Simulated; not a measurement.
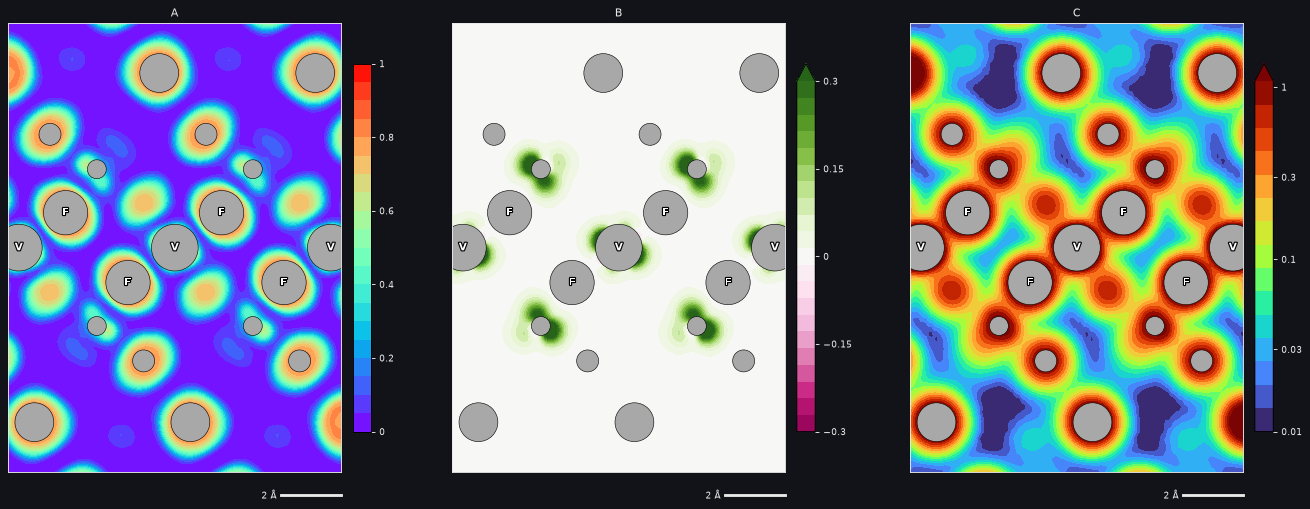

VF₃: 3 fields on the (011) plane of the conventional cell, with unlabelled colour scales. Grey discs cover the atomic cores.

Space group R-3c; computed pressure about 4 GPa in this cell; Hubbard U of 4.63 eV on V d only; spin-polarised.

All numbers below come from DFT, PAW plane waves, r2SCAN+U.

```
V F
1.0
     5.16457    0.00000    0.00000
    -2.58228    4.47265    0.00000
     0.00000    0.00000   13.42906
V F
6 18
Direct
  0.33333 0.66667 0.16667
  0.00000 0.00000 0.50000
  0.66667 0.33333 0.83333
  0.00000 0.00000 0.00000
  0.66667 0.33333 0.33333
  0.33333 0.66667 0.66667
  0.06677 0.33333 0.08333
  0.73343 0.66667 0.41667
  0.40010 0.00000 0.75000
  0.66667 0.73343 0.08333
  0.33333 0.06677 0.41667
  0.00000 0.40010 0.75000
  0.26657 0.93323 0.08333
  0.93323 0.26657 0.41667
  0.59990 0.59990 0.75000
  0.59990 0.00000 0.25000
  0.26657 0.33333 0.58333
  0.93323 0.66667 0.91667
  0.00000 0.59990 0.25000
  0.66667 0.93323 0.58333
  0.33333 0.26657 0.91667
  0.40010 0.40010 0.25000
  0.06677 0.73343 0.58333
  0.73343 0.06677 0.91667
```

Which field does each panel show? The fields are: electron localisation function, spin density and valence pseudo-density.

Panel A: electron localisation function. Panel B: spin density (confined to the magnetic sites and close to zero elsewhere). Panel C: valence pseudo-density. From the grid: V–F (1.93 Å): ρ is about 0.57 e/Å³ halfway; the ELF peaks at about 0.80 in the valence shell of F, 0.6 Å from its nucleus, and is about 0.10 at the midpoint: no localised pair shows between them.

The run behind this (8 atoms in its input) took 83 s (wall time) on one thread (processor not recorded). The command was `dft run input.yaml --threads 1 --pin off --max-ram 2560MiB --backend cpu --events-out ev --progress --plain --runs-dir out`. The program was a development build.
